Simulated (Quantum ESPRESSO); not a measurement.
# CoO: 7 runs along one coordinate

System: CoO (4 atoms in the cell).
Method: Kohn-Sham DFT of a periodic cell, PBEsol, GBRV 1.5 PBEsol, spin-polarised (Quantum ESPRESSO 7.5).

The 7 runs differ only in the geometry, by an even scaling of the cell at fixed fractional positions. The structure derives from a Materials Project entry.

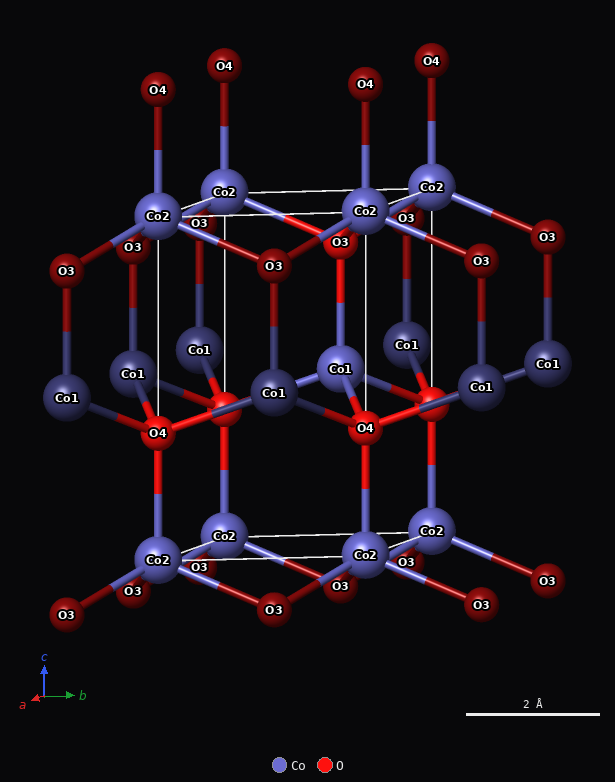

Figure 1. The structure of run 4 (ball-and-stick view of the cell of the calculation, seen slightly off an axis; neighbours outside the cell are drawn fainter; atoms are numbered from 1 in the order of the input). An atom can appear more than once, as a periodic image.

### Input of run 4
```
&CONTROL
  calculation = 'scf'
  prefix = 'pwscf'
  outdir = './tmp'
  pseudo_dir = './pseudo'
  tstress = .true.
  disk_io = 'nowf'
/
&SYSTEM
  ibrav = 0
  nat = 4
  ntyp = 2
  ecutwfc = 56
  ecutrho = 448
  nbnd = 35
  occupations = 'smearing'
  smearing = 'fd'
  degauss = 0.00367493
  nspin = 2
  starting_magnetization(1) = 0.1176
  starting_magnetization(2) = 0
/
&ELECTRONS
  conv_thr = 8d-10
  electron_maxstep = 120
  mixing_beta = 0.3
/
ATOMIC_SPECIES
Co    58.9332 co_pbesol_v1.2.uspp.F.UPF
O     15.9990 o_pbesol_v1.2.uspp.F.UPF
CELL_PARAMETERS angstrom
   3.1976457435    0.0000000000    0.0000000000
  -1.5988228718    2.7692424462    0.0000000000
   0.0000000000    0.0000000000    5.2287097100
ATOMIC_POSITIONS crystal
Co     0.3333333333    0.6666666667    0.5033624100
Co     0.0000000000    0.0000000000    0.0034741400
O      0.3333333333    0.6666666667    0.8715556000
O      0.0000000000    0.0000000000    0.3716088500
K_POINTS automatic
10 10 5 0 0 0
```

Command:
```bash
OMP_NUM_THREADS=1 mpirun -n 2 pw.x -nk 2 -in pw.in > pw.out
```

Lattice vectors (Å) and fractional positions of run 4:
```
   3.197646    0.000000    0.000000
  -1.598823    2.769242    0.000000
   0.000000    0.000000    5.228710
Co  0.333333  0.666667  0.503362
Co  0.000000  0.000000  0.003474
O   0.333333  0.666667  0.871556
O   0.000000  0.000000  0.371609
```

Run 2 differs from it as follows:
```diff
-   3.1976457435    0.0000000000    0.0000000000
-  -1.5988228718    2.7692424462    0.0000000000
-   0.0000000000    0.0000000000    5.2287097100
+   3.1544290168    0.0000000000    0.0000000000
+  -1.5772145085    2.7318156630    0.0000000000
+   0.0000000000    0.0000000000    5.1580428080
```

### Results, with one run withheld

```csv
run,volume per atom (Å³),"free energy per atom, from the lowest run given (meV)",pressure (GPa)
1,10.881,0.00,1.17
2,11.112,?,?
3,11.344,4.58,−4.61
4,11.575,12.88,−7.22
5,11.807,24.82,−9.64
6,12.038,40.13,−11.87
7,12.270,58.51,−13.87
```

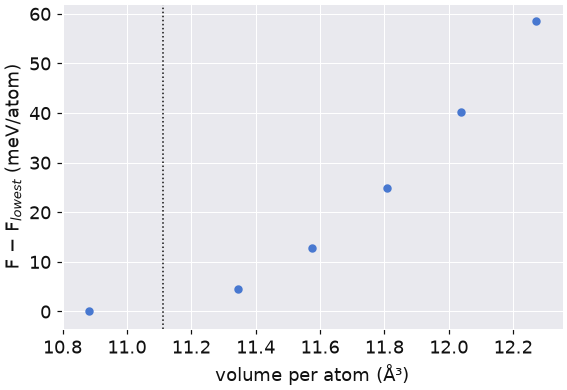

Figure 2. Free energy per atom of the runs given; the dotted line marks run 2.

Estimate the energy of run 2 from the others.

A cubic polynomial in V^(−2/3) (the Birch–Murnaghan form), fitted to the 6 runs given, misses them by at most 0.03 meV per atom. With x = V^(−2/3) − 0.19473 Å⁻², it reads F = 15.744 − 4313.5 x + 2.9335e+05 x² − 8.5751e+05 x³ (meV per atom). At run 2 it gives 0.16 meV per atom, and the run itself gives 0.20. The slope of the fit gives a pressure −dF/dV of −1.61 GPa there, and the run prints −1.81 GPa. The two needn't agree exactly: the fit is approximate, and the printed stress carries an error of its own. The fit has its minimum at 10.987 Å³ per atom, where V d²F/dV² gives 145 GPa. Cell shape and fractional positions are held, so this is the stiffness under even scaling; the relaxed bulk modulus wasn't computed.

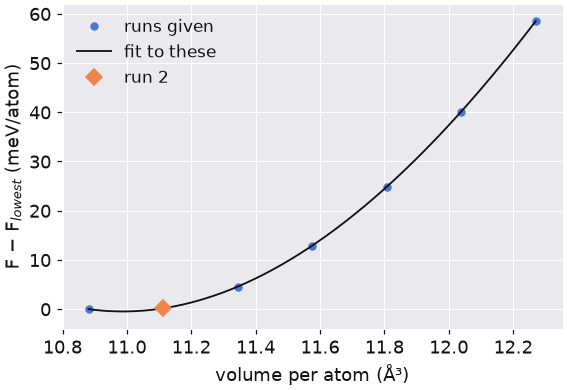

Figure 3. The fit and the withheld run.

### Some lines of the output (run 2)
```
[...]
     total energy              =    -660.89122276 Ry
     total energy              =    -660.89125297 Ry
     total energy              =    -660.89125718 Ry
     total energy              =    -660.89126562 Ry
     total energy              =    -660.89126682 Ry
     total energy              =    -660.89126692 Ry
     total energy              =    -660.89126725 Ry
     total energy              =    -660.89126730 Ry
     total energy              =    -660.89126733 Ry
     the Fermi energy is    11.3861 ev
!    total energy              =    -660.89126733 Ry
     The total energy is F=E-TS. E is the sum of the following terms:
     Computing stress (Cartesian axis) and pressure
          total   stress  (Ry/bohr**3)                   (kbar)     P=      -18.06
```

Run times: 7 timed runs behind this (PBEsol single point; inputs of 4 atoms) took 84 to 98 s of wall time each (median 90 s), on 2 MPI ranks of Intel Xeon Platinum 8488C (Sapphire Rapids). The hosts were shared with other jobs.
